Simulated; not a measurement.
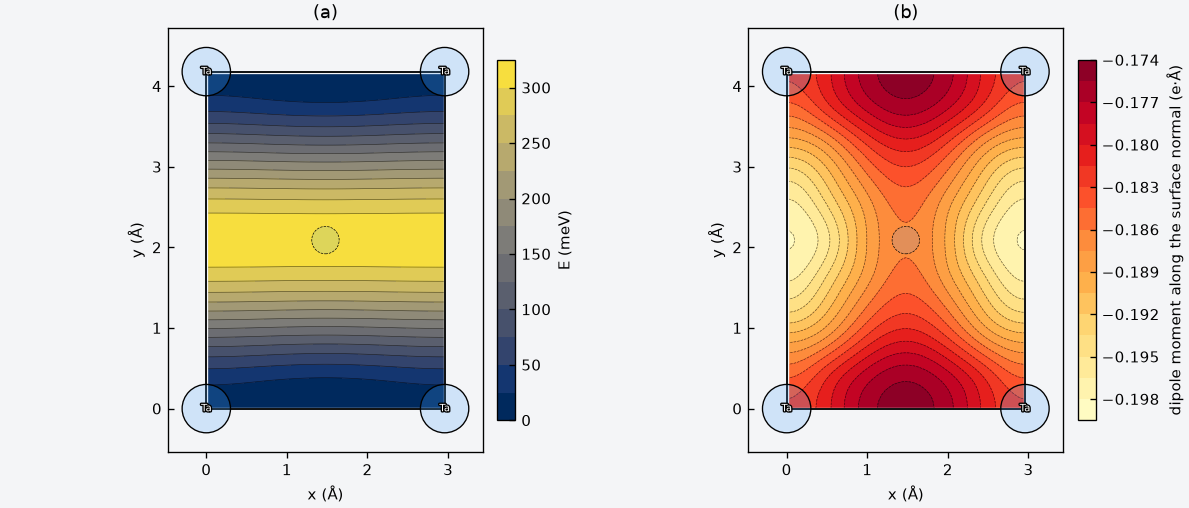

Cu on a Ta(110) slab cut from the Fm-3m phase, its upper half relaxed before the scan (16 atoms of substrate and one adsorbate in a 2 × 2 cell). Cu is moved over the surface cell at a fixed height above a rigid substrate; the origin of the map has the adsorbate above Ta13; the height is held at 3.40 Å. Places are given modulo a cell vector. The map is drawn in real space over the plane of the surface. Grid: 6 × 10 points; 24 points were computed and 36 follow by symmetry. Places are given in fractions of the 1 × 1 surface cell. Energies: meV, counted from the lowest grid point. The runs have no spin polarisation, so an open-shell adsorbate far from the surface lies too high. At a fixed height the lowest place need not be the adsorption site. Level of theory: DFT PBE+D3(BJ), scalar-relativistic, plane waves, PAW. Settings: cutoff 420 eV, k-mesh 5×4×1, gaussian smearing 0.1 eV, no spin polarisation.

Panel (a) is the energy; panel (b) is the computed dipole moment along the surface normal, in e·Å.

Drawn: filled contours, labelled circles for the atoms of the top layer and small ones for the second layer, the outline of one cell of the plane. Between grid points the surface is interpolated.

### How does the dipole moment along the surface normal vary over the map, and what is it at the lowest grid point?

It runs from −0.20 e·Å at the trough between two rows of top atoms, (0/6, 5/10) of the cell vectors to −0.17 e·Å at a bridge site between two Ta atoms, (3/6, 0/10) of the cell vectors. At the lowest grid point, a bridge site between two Ta atoms, (3/6, 0/10) of the cell vectors, it is −0.17 e·Å.

PAW datasets: the set soft_1.

Run time: the run behind this (17 atoms in its input) took 37 min of wall time on 4 threads of Intel Xeon 6975P-C (Granite Rapids). Launch command: `dft run input.yaml --threads 4 --pin off --max-ram 12288MiB --backend cpu --events-out ev --progress --plain --runs-dir out`. The host was shared with other jobs. The program was a development build.
